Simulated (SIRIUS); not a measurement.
System: BaZn₂As₂ (space group I4/mmm).

Calculation (SIRIUS 7.12.0): all-electron LAPW DFT, no spin polarisation; energies at scaled volumes of the given cell, shape and fractions fixed, counted from the fit's minimum, third-order Birch-Murnaghan fit. All runs: no spin polarisation.

- k mesh: 7×7×7
- occupations: Fermi–Dirac
- smearing width: 0.05 eV
- potentials: all electron FP LAPW

Predict the energy against volume, with one curve for each functional. The cases: PBEsol; LDA.

The fitted equilibrium volumes, smallest first, are LDA 21.619, PBEsol 22.383 Å³/atom. The fitted bulk moduli, smallest first, are PBEsol 63.3, LDA 70.1 GPa.

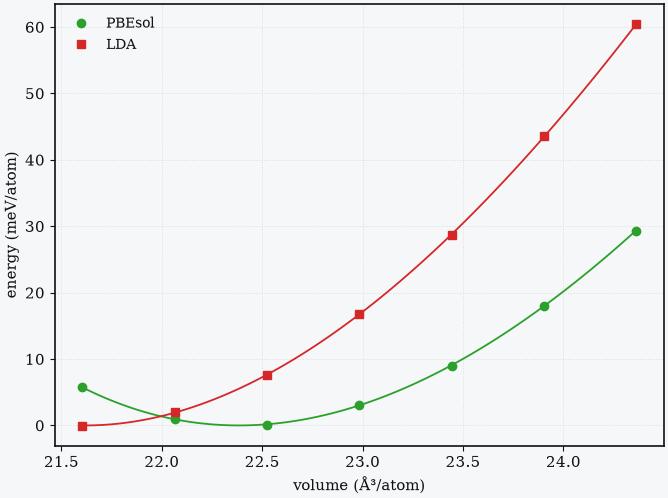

Note: the fit and the printed pressures may not fully agree, or the minimum may lie near the end of the range (LDA); the atomic fractions, and in a volume scan the shape, are frozen while scaling, which makes layered, chain and framework solids too stiff.

Wall times with 5 atoms in the input: LDA equation of state, 20 min on 2 threads of Intel Xeon 6975P-C (Granite Rapids); PBEsol equation of state, 49 min on 2 threads of Arm Neoverse V1. The times give a sense of scale, and aren't a controlled comparison. The hosts were shared with other jobs.
